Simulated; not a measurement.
BeS

The calculation's input:

```
crystal:
  lattice:
    - [-0.0649709667, 2.5029059263, 2.5029059263]
    - [2.4379349596, 0.0, 2.4379349596]
    - [2.3729639929, 2.3729639929, 0.0649709667]
  atoms:
    - { symbol: Be, position: [0.0, 0.0, 0.0] }
    - { symbol: S, position: [0.75, 0.75, 0.75] }
basis:
  ecutwfc: 520.0
kpoints:
  mp_grid: { grid: [8, 8, 8] }
hamiltonian:
  xc: pbe
  pseudopotentials: { kind: paw }
scf:
  occupations: { method: gaussian, width: 0.05 }
output:
  forces: true
  stress: true
  eigenvalues: true
  write_density: true
  write_potential: true
  elf: true
  volumetric_format: npy
relax:
  adjacent_minimum: "off"
  f_tol: 0.01
  max_steps: 30
```

Launched as:

```sh
dft run input.yaml --threads 1 --pin off --max-ram 2048MiB --backend cpu --events-out ev --progress --plain --runs-dir out
```

Below, planes, directions and counts refer to the conventional cell (a = 5.76 Å, b = 3.45 Å, c = 3.45 Å, α = 90.00°, β = 122.36°, γ = 90.00°).

The fields are those of the relaxed geometry.

Space group Cm; changed on purpose from its base cell (engineering shear strain xz -0.0533, engineering shear strain yz -0.0533).

All numbers below come from DFT PBE, scalar-relativistic, plane waves, PAW.

In a PAW calculation such maps are meaningful between the atoms, not at the nuclei.

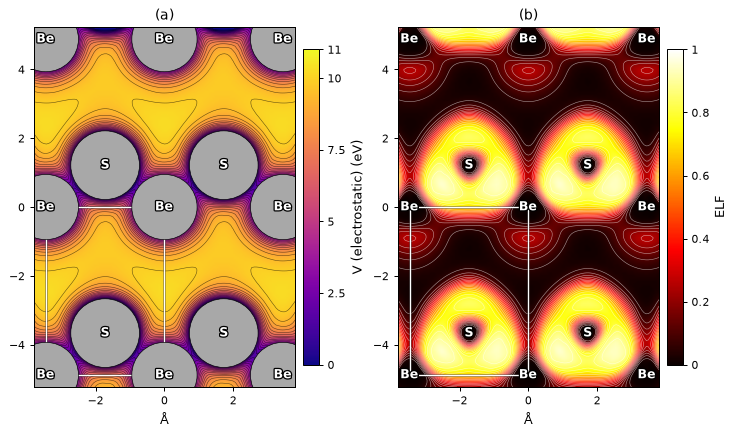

Figure 1. (a) electrostatic potential (local pseudopotential plus Hartree) felt by an electron; (b) electron localisation function on the (101̄) plane of the conventional cell. Grey discs cover the atomic cores in the potential map.

### Describe what can be read from this map.

The section cuts through Be and S sites. Be–S (2.11 Å): the ELF peaks at about 0.95 between the atoms; a shared but strongly polarised pair. Outside the cores the potential energy rises away from the atoms and is highest about 2.0 Å from the nearest atoms; its zero is arbitrary.

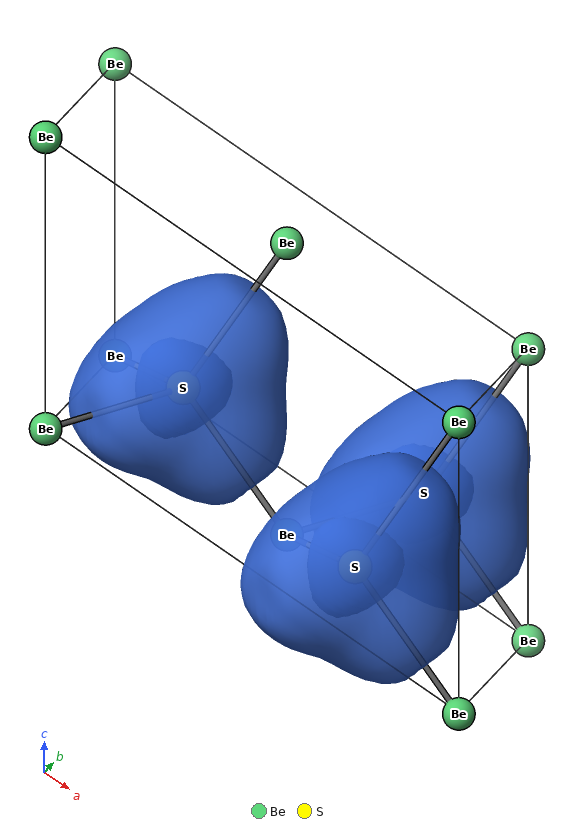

Figure 2. Isosurface of the electron localisation function at 0.7 (blue), seen slightly off an axis. Only the valence region is drawn (cores and ρ < 0.01 e/Å³ removed). Sticks mark near contacts.

### What do the ELF domains correspond to?

At this value the surface marks out two regions wrapped around S (the valence shell of each), counted in one cell of 4 atoms. Regions shared between cells count once. Along the contacts the grid gives the following. Be–S (2.07 Å): the ELF peaks at about 0.95 between the atoms; a shared but strongly polarised pair.

### Does the calculation make it a metal, or give it a gap?

It is gapped, with a Kohn–Sham gap of 2.8 eV at the computed k-points, an upper bound to the gap of this method.

Cost: the PBE relaxation behind this (2 atoms in its input) took 37 s on one thread of Arm Neoverse N1, with a peak memory of 0.37 GiB. The host was shared with other jobs. The program was a development build.
